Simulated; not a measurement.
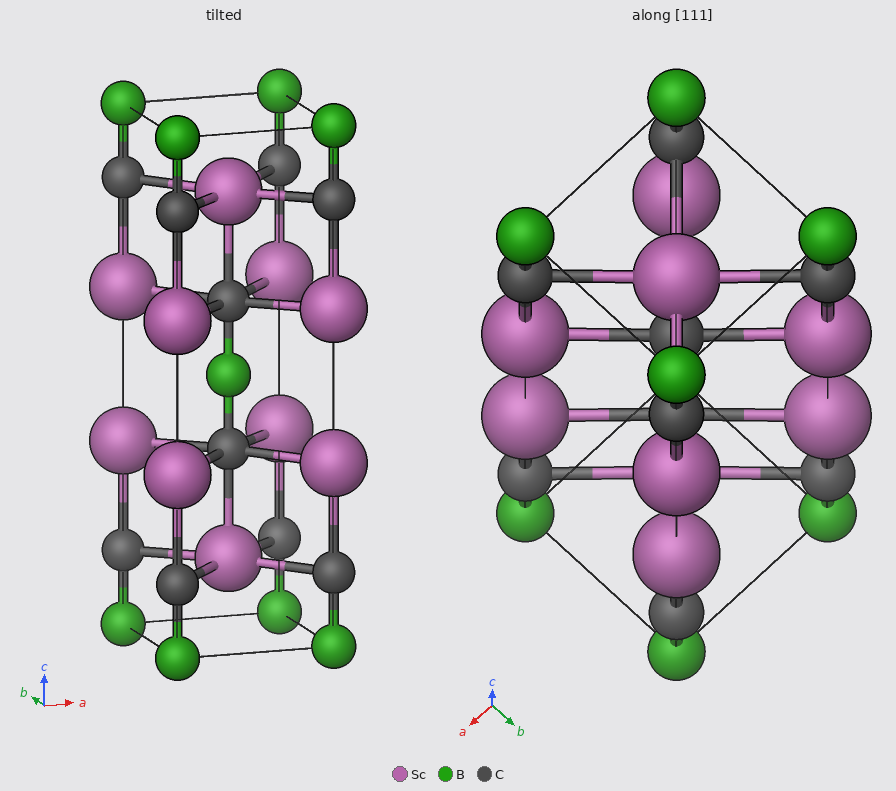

The crystal in a ball-and-stick representation, seen slightly off an axis and along [111]. The conventional unit cell is drawn as a box. Cell: a = 3.201 Å, b = 3.201 Å, c = 10.328 Å, α = 90.00°, β = 90.00°, γ = 90.00°.

Notes on the structure:

- The material is Sc$_{2}$BC$_{2}$.
- Space group: I4/mmm (No. 139). Lattice: body-centred tetragonal.
- Atoms per cell: 10 (4 Sc, 2 B, 4 C).
- Each Sc is bonded to five C in a square pyramidal arrangement at about 2.2 to 2.3 Å. The coordination shell of B holds two C in a linear arrangement at about 1.5 Å. C is linked to five Sc and one B in a distorted octahedral arrangement (about 2.2 to 2.3 Å to Sc, 1.5 Å to B).
- The bonds build a three-dimensional framework.

The model was built from a structure as deposited in the Crystallography Open Database. The cell was then strained or its atoms displaced on purpose. It was set up as input for a calculation with the program.

Timing: a run of the PBEsol phonon calculation behind this was stopped at its time limit after 5.8 min of wall time on one thread of Arm Neoverse V1, with a peak memory of 2.3 GiB. The host was shared with other jobs. The program was a development build.
